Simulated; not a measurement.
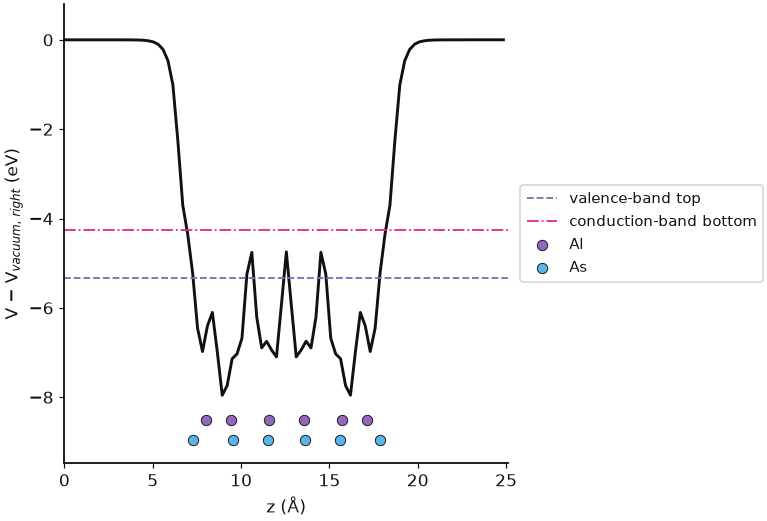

What does the plot show?

Plane-averaged electrostatic potential energy of an electron across the slab; circles at the bottom mark the heights of the atoms (positions after relaxation). System: a (110) slab cut from AlAs (F-43m), ended by AlAs planes, 12 atoms in the cell. Computed with an electronic-structure code: DFT PBE, scalar-relativistic, plane waves, PAW, no spin polarisation, 7×5×1 k mesh, 420 eV cutoff, Gaussian smearing of 0.05 eV.

From the vacuum level at the right face the ionisation potential is 5.33 eV and the electron affinity 4.25 eV; the left face gives the same. The slab's gap, their difference before rounding, is 1.08 eV. The two vacuum levels agree, so the slab has no net dipole along its normal. The outermost atoms are 10.6 Å apart, which leaves 14.5 Å of vacuum in a cell 25.1 Å high.

The PBE relaxation behind this (12 atoms in its input) took 9.6 min of wall time on one thread of Intel Xeon at 2.5 GHz (Skylake/Cascade Lake), with a peak memory of 0.84 GiB. The host was shared, so the time is rough. The program was a development build.
